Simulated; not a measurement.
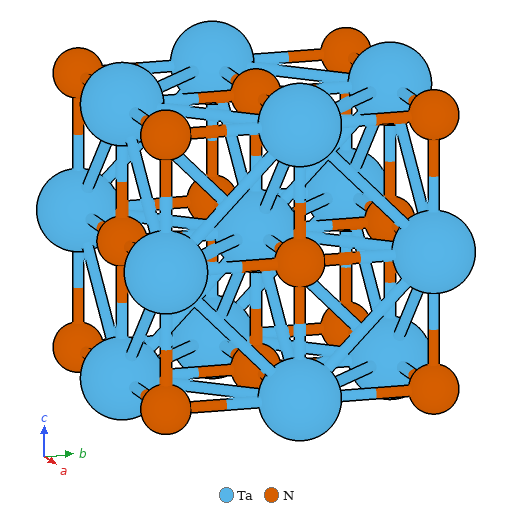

System: TaN, space group Fm-3m (No. 225). The picture shows the conventional cell.

The given structure:
```cif
data_structure
_symmetry_space_group_name_H-M 'P 1'
_symmetry_Int_Tables_number 1
_cell_length_a 3.1088
_cell_length_b 3.1088
_cell_length_c 3.1088
_cell_angle_alpha 60.000
_cell_angle_beta 60.000
_cell_angle_gamma 60.000
_cell_volume 21.25
loop_
_atom_site_label
_atom_site_type_symbol
_atom_site_fract_x
_atom_site_fract_y
_atom_site_fract_z
_atom_site_occupancy
Ta1 Ta 0.50000 0.50000 0.50000 1
N1 N 0.00000 0.00000 0.00000 1
```

Computed with an electronic-structure code: third-order Birch-Murnaghan fit to density functional energies at scaled volumes of the given relaxed cell, shape and atoms relaxed at each volume; energies count from the fitted minimum; plane waves with PAW datasets, Γ-centred k mesh. Level: r2SCAN, no spin polarisation.

- wave cutoff: 500 eV
- k mesh: 16×16×16
- occupations: Gaussian
- smearing width: 0.1 eV

What does the calculation give for the energy above the minimum and pressure against volume? The volume takes the values 9.985, 10.304, 10.623, 10.942, 11.260 Å³/atom.

A third-order Birch–Murnaghan fit gives V0 = 10.62 Å³/atom, B0 = 351 GPa and B′ = 4.4. The energy above the minimum is 46.8 meV/atom at volume 9.985 Å³/atom and 37.8 meV/atom at 11.260 Å³/atom; the lowest computed point is at volume 10.623 Å³/atom (0.0 meV/atom). The pressure falls from 24.90 GPa at volume 9.985 Å³/atom to −18.01 GPa at 11.260 Å³/atom, and changes sign near 10.62 Å³/atom. The solid is metallic at every point.

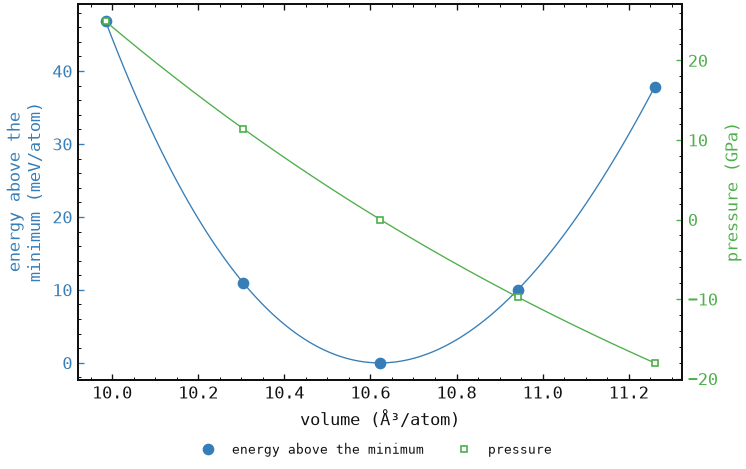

Wall times with 2 atoms in the input, where recorded: r2SCAN single point (4 runs), 7.4 to 9.3 s each; r2SCAN cell relaxation, 24 s. They ran on one thread of Arm Neoverse V1. Launch command: `dft run input.yaml --threads 1 --pin off --max-ram 2560MiB --backend cpu --events-out ev --progress --plain --runs-dir out`. This isn't a like-for-like benchmark. The hosts were shared, and the program was a development build.
